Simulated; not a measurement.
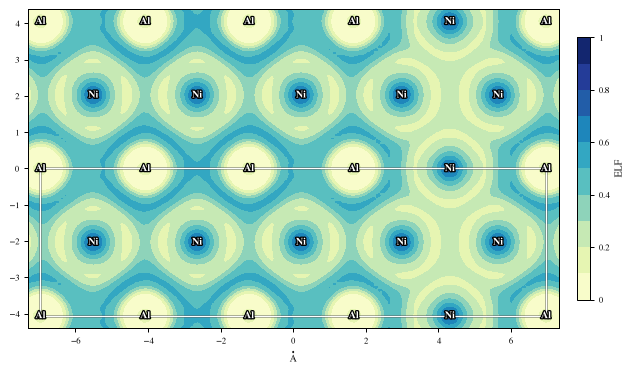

Figure 1: Al2Ni3. Electron localisation function on the (11̄0) plane of the conventional cell.

Space group P4/mmm; a cell that goes back to a database of computed crystals (as listed there, or changed since), not necessarily the ambient phase; the program warned that a starting moment wasn't kept; spin-polarised, but the moments vanished.

Computed with an electronic-structure code, DFT PBEsol, scalar-relativistic, plane waves, PAW.

```cif
data_structure
_symmetry_space_group_name_H-M 'P 1'
_symmetry_Int_Tables_number 1
_cell_length_a 2.8662
_cell_length_b 2.8662
_cell_length_c 13.9264
_cell_angle_alpha 90.000
_cell_angle_beta 90.000
_cell_angle_gamma 90.000
_cell_volume 114.41
loop_
_atom_site_label
_atom_site_type_symbol
_atom_site_fract_x
_atom_site_fract_y
_atom_site_fract_z
_atom_site_occupancy
Al1 Al 0.50000 0.50000 0.19014 1
Al2 Al 0.50000 0.50000 0.39725 1
Al3 Al 0.50000 0.50000 0.60275 1
Al4 Al 0.50000 0.50000 0.80986 1
Ni1 Ni 0.00000 0.00000 0.90464 1
Ni2 Ni 0.00000 0.00000 0.09536 1
Ni3 Ni 0.00000 0.00000 0.29462 1
Ni4 Ni 0.00000 0.00000 0.50000 1
Ni5 Ni 0.00000 0.00000 0.70538 1
Ni6 Ni 0.50000 0.50000 0.00000 1
```

Question: What do the fields say about this system?

Answer: The section cuts through Al and Ni sites. Al–Ni (2.42 Å): the ELF is about 0.40 at the midpoint. Ni–Ni (2.42 Å): the ELF is about 0.25 at the midpoint; no localised pair shows between them. Al–Ni (2.48 Å): the ELF is about 0.40 at the midpoint. Al–Ni (2.65 Å): the ELF is about 0.40 at the midpoint. Ni–Ni (2.66 Å): the ELF is about 0.30 at the midpoint (no localised pair shows between them). The features right at Ni lie inside the PAW spheres, where the map follows smoothed inner orbitals and isn't to be read closely.
